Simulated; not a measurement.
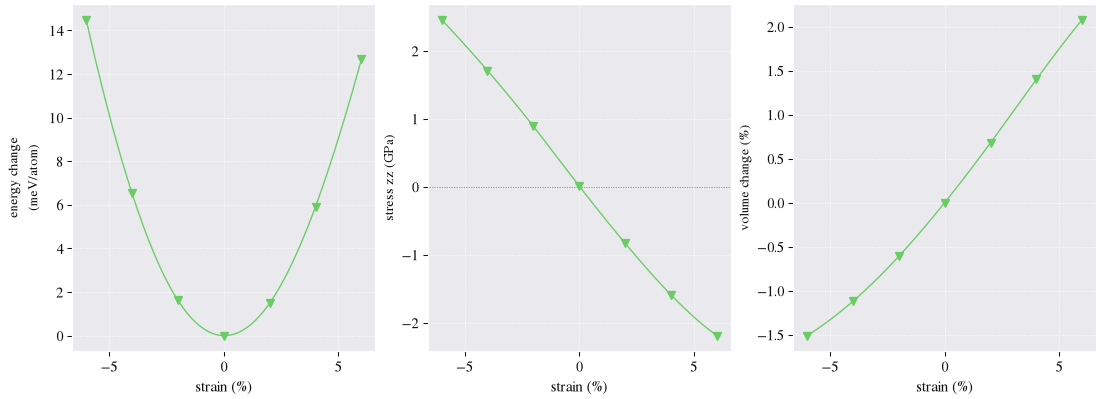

Plotted: energy change, stress zz and volume change against strain for CaPb₃, space group Pm-3m (No. 221).

The given structure:
```xyz
4
Lattice="4.8615 0.0000 0.0000 0.0000 4.8615 0.0000 0.0000 0.0000 4.8615" Properties=species:S:1:pos:R:3 pbc="T T T"
Ca    0.0000    0.0000    0.0000
Pb    0.0000    2.4308    2.4308
Pb    2.4308    0.0000    2.4308
Pb    2.4308    2.4308    0.0000
```

How it was computed, with an electronic-structure code: energy, stress and cell of a relaxed crystal along a series of strains, atoms and what the cell freedom names relaxed within the symmetry; stress is positive in compression; plane waves with PAW datasets, Γ-centred k mesh; energies extrapolated to zero smearing. Level: PBEsol, no spin polarisation.

| setting | value |
| --- | --- |
| wave cutoff | 420 eV |
| k mesh | 12×12×12 |
| occupations | Gaussian |
| smearing width | 0.1 eV |
| strain kind | uniaxial along c |
| cell freedom | lengths a and b free, angles held |

Tabulate the plotted points.

| strain (%) | energy change (meV/atom) | stress zz (GPa) | volume change (%) |
| --- | --- | --- | --- |
| −6 | 14.50 | 2.46 | −1.51 |
| −4 | 6.53 | 1.71 | −1.12 |
| −2 | 1.62 | 0.89 | −0.61 |
| 0 | 0.00 | 0.01 | 0.00 |
| 2 | 1.49 | −0.83 | 0.68 |
| 4 | 5.92 | −1.59 | 1.40 |
| 6 | 12.67 | −2.19 | 2.08 |

Wall-clock times with 4 atoms in the input: PBEsol single point, 14 s on one thread of Arm Neoverse V2; PBEsol cell relaxation (6 runs), 2.3 to 2.5 min each on one thread of Arm Neoverse V1. The times give a sense of scale, and aren't a controlled comparison. The hosts were shared with other jobs. The program was a development build.
